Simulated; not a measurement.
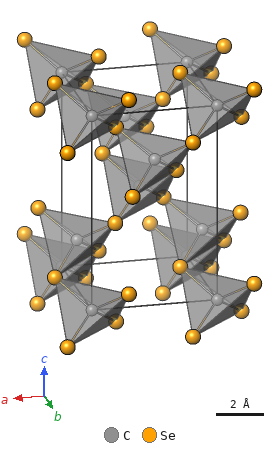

This is the input geometry for a relaxation of crystalline CSe2 (a generated structure, set up in I-42d) (coarse preliminary run). A polyhedral model of the conventional cell (2 times the calculation's cell), seen from a free direction. Lengths and directions refer to the drawn axes.

Case: Ge → C on all its sites, cell and atoms relaxed.

Method: DFT PBE, scalar-relativistic, plane waves, PAW.

Input file:
```yaml
crystal:
  lattice:
    - [-2.7741580456, 2.7741580456, 4.4547069517]
    - [2.7741580456, -2.7741580456, 4.4547069517]
    - [2.7741580456, 2.7741580456, -4.4547069517]
  atoms:
    - { symbol: C, position: [0.75, 0.25, 0.5] }
    - { symbol: C, position: [0.0, 0.0, 0.0] }
    - { symbol: Se, position: [0.6400250774, 0.625, 0.5150250774] }
    - { symbol: Se, position: [0.375, 0.8900250774, 0.0150250774] }
    - { symbol: Se, position: [0.875, 0.3599749226, 0.9849749226] }
    - { symbol: Se, position: [0.1099749226, 0.125, 0.4849749226] }
basis:
  ecutwfc: 420
kpoints:
  mp_grid: { grid: [6, 6, 6] }
hamiltonian:
  xc: pbe
scf:
  occupations: { method: gaussian, width: 0.1 }
output:
  forces: true
  stress: true
  eigenvalues: true
relax:
  adjacent_minimum: "off"
  f_tol: 0.05
  max_steps: 60
  cell: { stress_tol: 0.5 }
```

Launched with:
```bash
dft run input.yaml --threads 1 --pin off --max-ram 2560MiB --backend cpu --events-out ev --progress --plain --runs-dir out
```

**What does the optimiser find from here?**

The largest moves relative to the cell, 0.16 Å, are those of Se3, Se4, Se5 and Se6. Se4 goes along +a. C stays in place. Cell: a = b 5.548 → 5.366 Å (−3.3 %), c 8.909 → 8.165 Å (−8.4 %). Volume −14.3 %. Among the contacts that change: Se3–Se4 3.494 → 3.192 Å, C1–Se3 2.205 → 2.013 Å. Among the angles between lasting bonds that change: C1–Se5–C2 107.5° → 113.7°. The space group stays I-42d (No. 122). After 3 accepted moves (4 points after the start) the energy has fallen by 1.707 eV per cell of the calculation. Largest force component: 2.2 eV/Å at the start, 0.036 eV/Å at the end. Pressure: −12.69 GPa at the start and −0.01 GPa at the end. The SCF was repeated once at an unchanged geometry on a basis and grid sized afresh for the cell, which shifted the energy by 5.4 meV per cell of the calculation at most.

The end point in the same view:

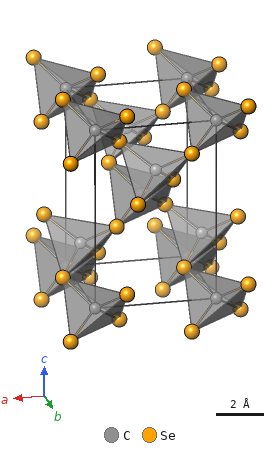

The PBE cell relaxation behind this (6 atoms in its input) needed 86 s of wall time on one thread of Arm Neoverse V1, with a peak memory of 0.43 GiB. The host was shared with other jobs. The program was a development build.
